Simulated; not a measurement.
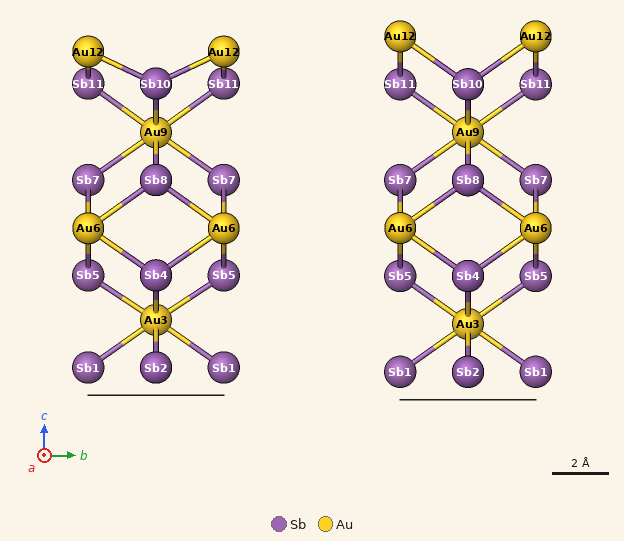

Two geometries of a slab of composition Sb2Au (cut from the Fm-3m phase), drawn at one scale. One is the start of a relaxation, the other its converged end. Style: ball-and-stick. Shown: the 2 × 1 repeat of the cell, outlined in the plane, without the vacuum, along the a axis.

Method: DFT PBE, scalar-relativistic, plane waves, PAW. Settings: plane-wave cutoff 420 eV; k-point mesh 7 × 7 × 1; occupations gaussian; smearing width 0.1 eV; no spin polarisation; dipole correction; atoms relaxed in a fixed cell; force threshold 0.02 eV/Å; at most 60 steps.

### Which geometry has the lower energy?

The left one is the relaxed one. The slab is the (1 0 0) face of Sb2Au. Over 4 accepted moves (5 points after the start) the energy falls by 0.531 eV per cell of the calculation. The largest force component goes from 1.4 to 0.018 eV/Å. 1 step only repeated the SCF at the same geometry. The atom that moves furthest relative to the layer's centre is Au12 (0.54 Å along the normal (−c)). By element the largest moves are Au 0.54 Å, Sb 0.15 Å. The cell stays as it was. Among the contacts that change: Sb10–Au12 2.980 → 2.690 Å, Au3–Sb4 2.980 → 2.911 Å, Au9–Sb10 2.980 → 3.001 Å, Sb4–Au6 2.980 → 2.963 Å. Bond angles that change, for instance: Au12–Sb10–Au12 109.5° → 129.5°, Sb10–Au12–Sb10 109.5° → 129.5°, Sb10–Au12–Sb11 70.5° → 79.5°.

Run time: the PBE relaxation behind this (12 atoms in its input) took 2.3 min of wall time on 4 threads of Arm Neoverse V2, with a peak memory of 2 GiB. Command: `dft run input.yaml --threads 4 --pin off --max-ram 10240MiB --backend cpu --events-out ev --progress --plain --runs-dir out`. The host was shared, and the program was a development build.
